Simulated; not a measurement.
Cu2O

Cu2O, 72 atoms, a = 10.53 Å, b = 10.53 Å, c = 10.53 Å, α = 80.41°, β = 70.53°, γ = 60.00°.

Space group Pn-3m; a cell that goes back to a database of computed crystals (as listed there, or changed since), not necessarily the ambient phase; computed without spin polarisation.

These are results of an electronic-structure code, DFT PBE, scalar-relativistic, plane waves, PAW, not measurements.

> What can the converged valence pseudo-density and electron localisation function tell about the bonding?

Cu–O (1.86 Å): ρ is about 0.8 e/Å³ halfway; the ELF peaks at about 0.85 in the valence shell of O, 0.6 Å from its nucleus, and is about 0.25 at the midpoint; no shared electron pair shows on this line.

> Does the calculation give a band gap?

It is gapped, with a Kohn–Sham gap of 0.48 eV on the k-point mesh (the band edges may lie off the mesh, which would make the gap smaller).

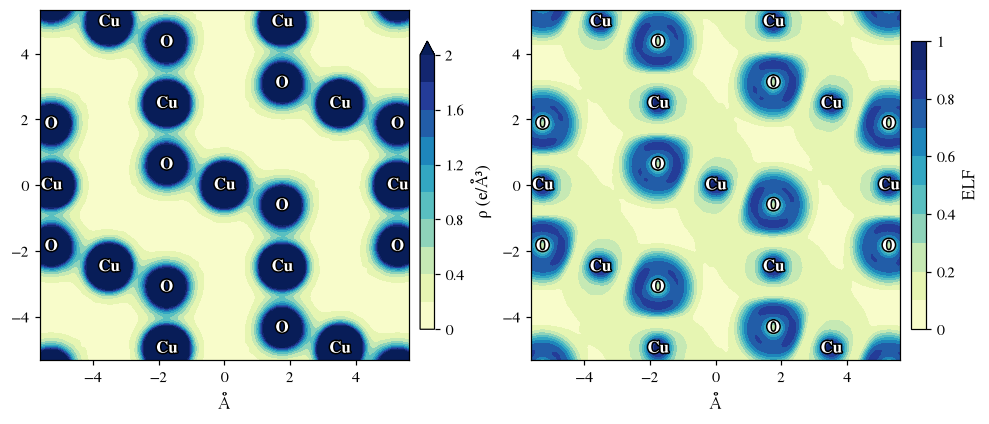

Computed valence pseudo-density and electron localisation function on the (010) plane of the calculation cell, in this order. 

The density is the valence pseudo-density of a PAW calculation; it isn't the true density close to the nuclei.

Time and hardware: the PBE single point behind this (72 atoms in its input) took 35 s (wall time) on 8 threads of Intel Xeon 6975P-C (Granite Rapids), with a peak memory of 13 GiB. Launch command: `dft run input.yaml --threads 8 --pin off --max-ram 20480MiB --backend cpu --events-out ev --progress --plain --runs-dir out`. The host was shared, and the program was a development build.
